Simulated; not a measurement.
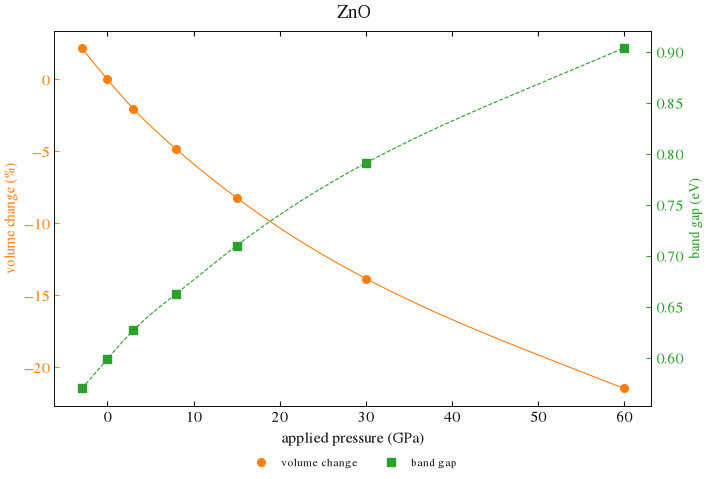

Plotted: volume change and band gap against applied pressure for ZnO, space group F-43m (No. 216).

Structure:
```
Zn O
1.0
     0.00000    2.27450    2.27450
     2.27450    0.00000    2.27450
     2.27450    2.27450    0.00000
Zn O
1 1
Cartesian
  0.0000 0.0000 0.0000
  3.4118 3.4118 3.4118
```

How it was computed, with an electronic-structure code: volume, enthalpy and cell of a crystal along a series of hydrostatic pressures at zero temperature, keeping its symmetry; changes are against the given cell; the k mesh follows the cell and the gap; plane waves with PAW datasets, Γ-centred k mesh. Level: PBEsol, no spin polarisation.

wave cutoff 420 eV; occupations Gaussian; k mesh at zero pressure 14×14×14; smearing width at zero pressure 0.02 eV.

**What does the volume change do across the range?**

It falls from 2.20 % at applied pressure −3 GPa to −21.47 % at 60 GPa.

**What happens to the gap?**

It stays open and runs from 0.570 eV at applied pressure −3 GPa to 0.904 eV at 60 GPa.

Keep in mind: a crossing between the sampled k points may be missed.

Cost: 7 timed runs behind this (inputs of 2 atoms) took 24 to 34 s of wall time each (median 26 s), on one thread (processor not recorded). Of these: PBEsol cell relaxation, 26 s. Launch command: `dft run input.yaml --threads 1 --pin off --max-ram 1331MiB --backend cpu --events-out ev --progress --plain --runs-dir out`. The program was a development build.
